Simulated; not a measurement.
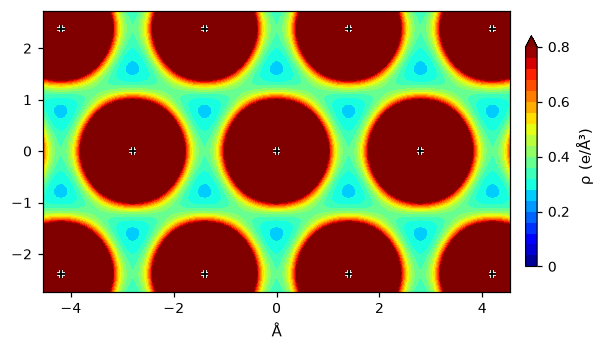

The valence charge density (pseudo) on a plane through atoms (crosses mark nuclei in the plane).

Level of theory: DFT PBEsol, scalar-relativistic, plane waves, PAW.

Candidates:
A. Bi2Pd, a = 3.36 Å, b = 3.36 Å, c = 12.80 Å, α = 90.00°, β = 90.00°, γ = 90.00°. Space group I4/mmm.
B. Cu (interface cell), a = 2.52 Å, b = 2.52 Å, c = 24.69 Å, α = 90.00°, β = 90.00°, γ = 120.00°. Computed without spin polarisation.
C. Pt, a = 2.80 Å, b = 2.80 Å, c = 3.86 Å, α = 90.00°, β = 90.00°, γ = 90.00°. Space group I4/mmm; changed on purpose from its base cell (biaxial strain in the a-b plane, c and atoms relaxed: +1.0 %).

Question: Which system is this?

Answer: Candidate C: Pt on the (011̄) plane of the conventional cell, which holds Pt. Pt–Pt (2.76 Å): the density is about 0.39 e/Å³ at the midpoint.

Timing: 3 timed runs behind this (inputs of 2 to 12 atoms) took 76 s to 8 min of wall time each, on 1 to 4 threads of various Arm Neoverse and Intel Xeon processors. The hosts were shared, and the program was a development build.
